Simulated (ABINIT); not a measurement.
Input of the run:

```
ndtset 2

pp_dirpath "./"
pseudos "In.GGA_PBE-JTH.xml, P.GGA_PBE-JTH.xml"

acell 7.8765875919 7.8765875918 12.9257079275
rprim
     1.0000000000     0.0000000000     0.0000000000
    -0.5000000000     0.8660254038     0.0000000000
     0.0000000000     0.0000000000     1.0000000000
ntypat 2
znucl 49 15
natom 4
typat 1 1 2 2
xred
     0.3333333333     0.6666666667     0.0001962500
     0.6666666667     0.3333333333     0.5001962500
     0.3333333333     0.6666666667     0.3748047500
     0.6666666667     0.3333333333     0.8748047500

ecut 707.496042 eV
pawecutdg 48.0

ixc -497498
usekden 1
pawxcdev 0

occopt 3
tsmear 0.05 eV

nstep 100

iomode 3
prtwf 0
prteig 0
prtebands 0
enunit 1
prtden1 1
prtkden1 1
prtvha1 1
prtvclmb1 1
prtpot1 1

kptopt1 1
ngkpt1 7 7 4
nshiftk1 1
shiftk1 0.0 0.0 0.0
nband1 22
tolvrs1 1.0e-7

iscf2 -2
getden2 1
getkden2 1
nband2 28
nbdbuf2 4
tolwfr2 1.0e-11
kptopt2 -7
ndivsm2 5
prteig2 1
kptbounds2
     0.0000000000     0.0000000000     0.0000000000
     0.5000000000     0.0000000000     0.0000000000
     0.3333333333     0.3333333333     0.0000000000
     0.0000000000     0.0000000000     0.0000000000
     0.0000000000     0.0000000000     0.5000000000
     0.5000000000     0.0000000000     0.5000000000
     0.3333333333     0.3333333333     0.5000000000
     0.0000000000     0.0000000000     0.5000000000
```

System: wurtzite InP, space group P6_3mc, 4 atoms in the cell.

Computed with ABINIT 10.8.3 (patched build): r2SCAN, JTH PAW PBE v2.0, no spin polarisation, no spin-orbit coupling, 7×7×4 k mesh, 707 eV cutoff, Fermi-Dirac smearing of 0.05 eV.

What does the calculation give for the electronic structure? The path is Γ–M–K–Γ–A–L–H–A.

A semiconductor. The gap along this path is 1.08 eV and direct: both edges lie at Γ. Two bands meet at the valence-band top at Γ: it is doubly degenerate (spin aside). The next level lies only 0.11 eV lower. The direct gaps are 3.84 eV at L, 1.08 eV at Γ and 3.15 eV at M. Within the window shown, the tallest peak of the filled states lies 1.6 eV under the valence-band top, at about 4.1 states per eV and cell.

The PAW data sets were made with another functional. Spin-orbit coupling is left out, which matters for In. LDA, GGA and most meta-GGA functionals understate gaps. The usual form of InP is zincblende.

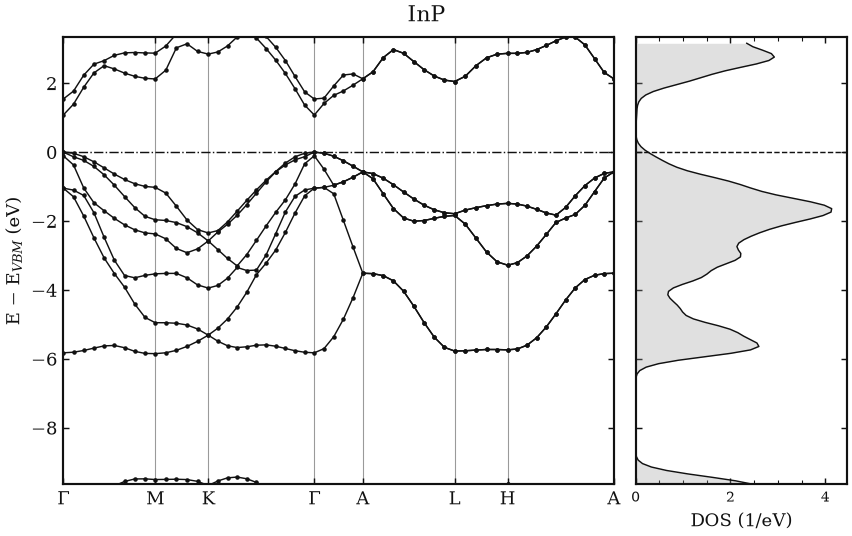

Band structure and density of states. Energies are counted from the top of the valence band. The path runs straight from each named point to the next. The DOS curve is built from the levels of the k mesh with Gaussians 0.55 eV wide, which also blur the band edges; ripples of that width can come from the mesh.

Run time: the r2SCAN band structure behind this (4 atoms in its input) needed 8.9 min (wall time) on one thread of Arm Neoverse V2. Launch command: `abinit run.abi > log 2>&1`. The host was shared with other jobs.
